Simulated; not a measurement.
P: several calculations on one system

## 1. Relaxation

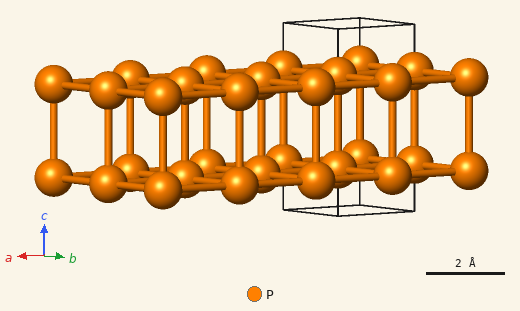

Starting structure of solid P (set up in P2/m). Style: ball-and-stick. Shown: the cell of the calculation, repeated 4 × 2 × 1 with one cell outlined, from a free direction.

Theory: DFT r2SCAN, scalar-relativistic, plane waves, PAW.

Input
```yaml
crystal:
  lattice:
    - [2.4246941115, 0.0, 0.0]
    - [0.0, 2.4385351442, 0.0]
    - [-0.0203144631, 0.0, 4.8524328982]
  atoms:
    - { symbol: P, position: [0.99999997, 0.0, 0.25057464] }
    - { symbol: P, position: [3.0e-08, 0.0, 0.74942536] }
basis:
  ecutwfc: 500
kpoints:
  mp_grid: { grid: [18, 18, 10] }
hamiltonian:
  xc: r2scan
scf:
  occupations: { method: gaussian, width: 0.1 }
output:
  forces: true
  stress: true
  eigenvalues: true
  write_density: true
  write_potential: true
  elf: true
  volumetric_format: npy
relax:
  adjacent_minimum: "off"
  f_tol: 0.005
  max_steps: 80
  cell: { stress_tol: 0.05 }
```

Run as
```bash
dft run input.yaml --threads 2 --pin off --max-ram 5120MiB --backend cpu --events-out ev --progress --plain --runs-dir out
```

Question: What does the optimiser find from here?

Answer: The energy falls by 4.1 meV per cell of the calculation in 4 accepted moves (5 points after the start). Largest force component: 0.00045 eV/Å at the start, 0.0034 eV/Å at the end. The pressure goes from 1.09 to 0.00 GPa. The SCF was repeated once at an unchanged geometry on a basis and grid sized afresh for the cell, which shifted the energy by less than 0.05 meV per cell of the calculation at most. No atom moves by more than 0.005 Å relative to the cell. The volume changes by +0.9 %, with a 2.425 → 2.449 Å (+1.0 %), b 2.439 → 2.450 Å (+0.5 %), c 4.852 → 4.824 Å (−0.6 %), β 90.2° → 90.0°. Among the contacts that change: P1–P1 2.425 → 2.449 Å, P1–P2 2.432 → 2.416 Å. Within 0.06 Å the space group is Pm-3m at the start and Pm-3m at the end; at a tighter tolerance small leftover displacements or strains of the cell lower it. The run took 37 s on 2 threads of AMD EPYC 9R45 96-Core Processor (Zen 5), with other jobs on the host, peak memory 0.75 GiB.

History of the run:

```json
{"step": "0", "E − E(0), meV/atom": "0.00", "largest force component, eV/Å": "0.0005", "pressure, GPa": "1.09", "volume, Å³/atom": "14.345", "note": ""}
{"step": "1", "E − E(0), meV/atom": "-1.53", "largest force component, eV/Å": "0.0020", "pressure, GPa": "0.39", "volume, Å³/atom": "14.427", "note": ""}
{"step": "2", "E − E(0), meV/atom": "-2.03", "largest force component, eV/Å": "0.0046", "pressure, GPa": "-0.06", "volume, Å³/atom": "14.478", "note": ""}
{"step": "3", "E − E(0), meV/atom": "-2.04", "largest force component, eV/Å": "0.0041", "pressure, GPa": "-0.01", "volume, Å³/atom": "14.472", "note": ""}
{"step": "4", "E − E(0), meV/atom": "-2.05", "largest force component, eV/Å": "0.0033", "pressure, GPa": "0.00", "volume, Å³/atom": "14.471", "note": ""}
{"step": "5", "E − E(0), meV/atom": "-2.06", "largest force component, eV/Å": "0.0034", "pressure, GPa": "0.00", "volume, Å³/atom": "14.471", "note": "same geometry, new basis"}
```

The end point in the same view:

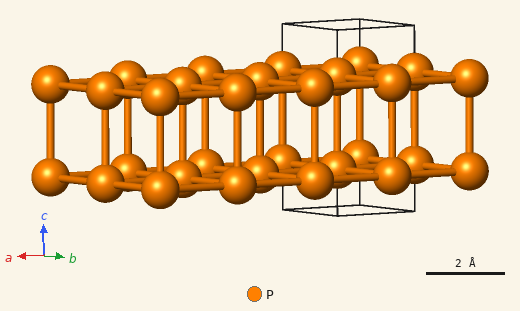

## 2. Scan

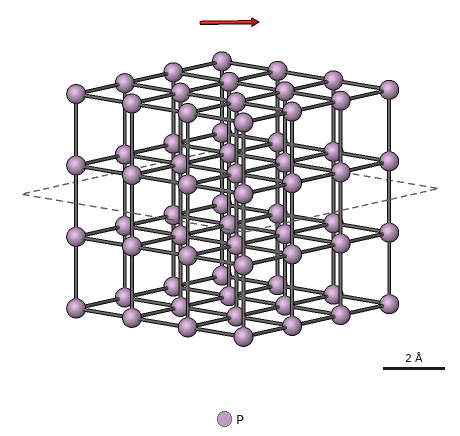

A scan of a crystal of P (P2/m): the crystal above a cut along the (0 0 1) plane of the conventional cell (between a plane of P below and one of P above, 2.41 Å apart) is slid rigidly by fractions of an in-plane lattice vector 3.46 Å long (a generalised stacking fault). One cut stands in each cell, which starts 9.6 Å high; nothing is relaxed, and the dashed outline marks the cut, the arrow on top the direction of slip. The picture shows the perfect crystal around the cut (dashed). The picture is a ball-and-stick view of the layers on both sides of the cut, seen from the side, nearly along the cut plane.

The calculation used DFT r2SCAN, scalar-relativistic, plane waves, PAW. Set-up: plane-wave cutoff 500 eV; k-point mesh 24 × 24 × 6; occupations gaussian; smearing width 0.15 eV; no spin polarisation. Energies (free energies at the smearing named) are counted from the relaxed crystal.

```xyz
4
Lattice="-2.4493 0.0000 -0.0054 0.0000 -2.4495 0.0000 -0.0196 0.0000 9.6478" Properties=species:S:1:pos:R:3 pbc="T T T"
P    -2.4517    0.0000    1.2024
P    -2.4615    0.0000    6.0263
P    -0.0074    0.0000    3.6161
P    -0.0172    0.0000    8.4400
```

Question: Predict the energy profile (the slip: 0.000, 0.083, 0.167, 0.250, 0.333, 0.417, 0.500, 0.583, 0.667, 0.833, 1.000).

Answer:
| slip (fraction of the lattice vector) | γ (mJ/m²) |
| --- | --- |
| 0.000 | 0 |
| 0.083 | 130 |
| 0.167 | 491 |
| 0.250 | 959 |
| 0.333 | 1348 |
| 0.417 | 1545 |
| 0.500 | 1595 |
| 0.583 | 1548 |
| 0.667 | 1346 |
| 0.833 | 485 |
| 1.000 | 0 |

Points that are alike by symmetry were computed once.

The curve starts and ends at zero, since a full lattice vector restores the crystal. Its highest computed point is 1595 mJ/m² at slip 0.50. The points are too sparse to place its extrema closely. Relaxation across the fault would lower the values.

## 3. Scan

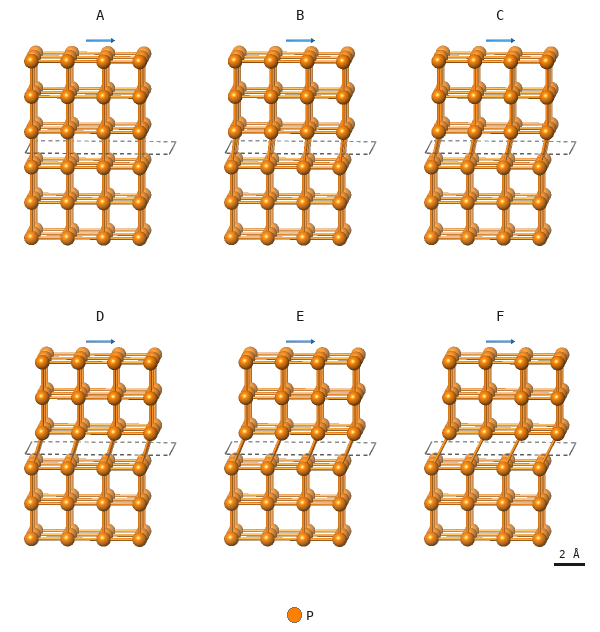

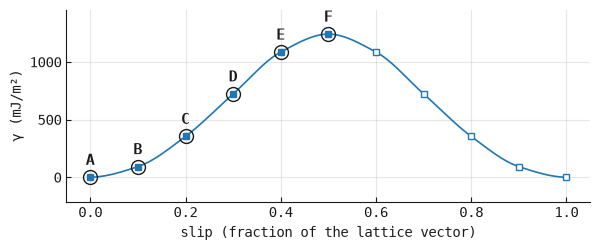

Crystalline P (P2/m): the crystal above a cut along the (0 0 1) plane of the conventional cell (between a plane of P below and one of P above, 2.42 Å apart) is slid rigidly by fractions of an in-plane lattice vector 2.45 Å long (a generalised stacking fault). One cut stands in each cell, which starts 9.6 Å high; nothing is relaxed, and the dashed outline marks the cut, the arrow on top the direction of slip. The lettered frames are marked on the plot. Hollow markers are points alike by symmetry, not computed again. A ball-and-stick model of the layers on both sides of the cut, seen from the side, nearly along the cut plane.

Computed with DFT r2SCAN, scalar-relativistic, plane waves, PAW. (plane-wave cutoff 500 eV; k-point mesh 24 × 24 × 6; occupations gaussian; smearing width 0.15 eV; no spin polarisation). Energies (free energies at the smearing named) are counted from the relaxed crystal.

Question: Read off the main features of the energy profile.

Answer: The curve starts and ends at zero, since a full lattice vector restores the crystal. Its highest computed point is 1241 mJ/m² at slip 0.50, which the unstable stacking-fault energy of this rigid path equals or slightly exceeds. No local minimum shows among the points, so there is no metastable fault on this line. The path is symmetric about half-way. Relaxation across the fault would lower the values.
